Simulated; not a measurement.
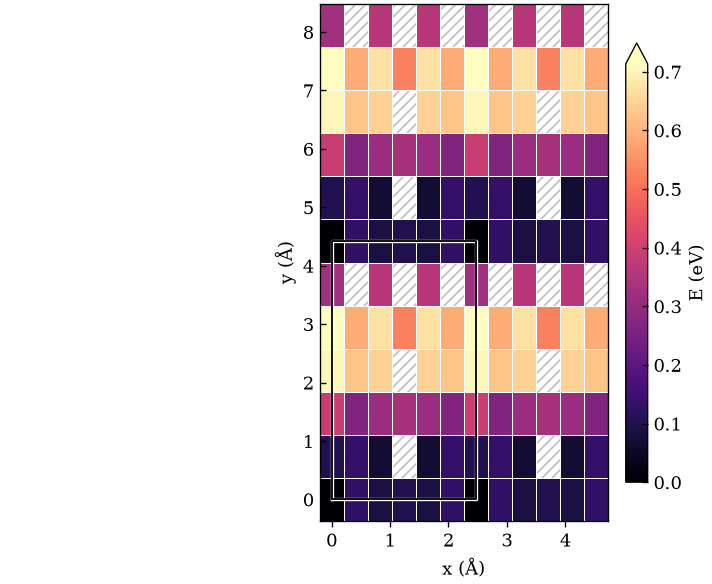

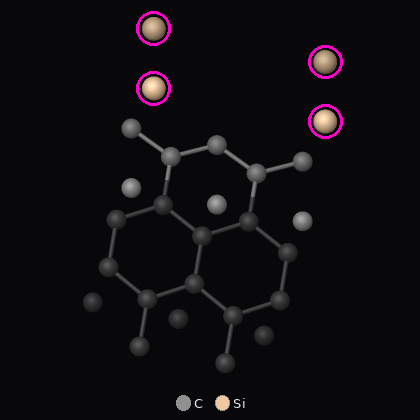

Energy landscape of Si on a C(10−1) slab cut from the C2/m phase, its upper half relaxed before the scan (16 atoms of substrate and one adsorbate in a 2 × 1 cell). 
- Si is moved over the surface cell at a fixed height above a rigid substrate; the origin of the map has the adsorbate above C15; the height is held at 3.10 Å.
- Places are given modulo a cell vector. The map is drawn in real space over the plane of the surface.
- The scan uses a 6 × 6 grid; 20 points were computed and 11 follow by symmetry. At 5 points there is no value.
- Places are given in fractions of the 1 × 1 surface cell.
- Energies are in eV, from the lowest grid point.
- Energies and slopes of some neighbouring points disagree (a jump in structure or state, or too coarse a mesh). The magnetic moment jumps between some neighbouring points. At a fixed height the lowest place need not be the adsorption site.
- All numbers below come from DFT PBE+D3(BJ), scalar-relativistic, plane waves, PAW. Settings: cutoff 420 eV, k-mesh 6×6×1, gaussian smearing 0.05 eV, spin-polarised.

In the figure: one coloured cell a grid point, the outline of one cell of the 2 × 2 shown, one colour for all values above the top of the scale, hatched blanks where no value was computed. The second picture is the structure at the lowest point; rings mark the moved atoms.

Describe this landscape.

The lowest grid point is at the top site over a surface C atom, (0/6, 0/6) of the cell vectors. The highest grid point, (0/6, 4/6) of the cell vectors [nearest 1 C at 3.43 Å], lies 0.71 eV above the lowest. At the lowest point the adsorbate has 1 C at 3.10 Å as nearest neighbours, at the highest 1 C at 3.43 Å.

The whole map (20 points run) took 50 min on 2 threads of Arm Neoverse V1 (shared host).

PAW datasets: the set soft_1.
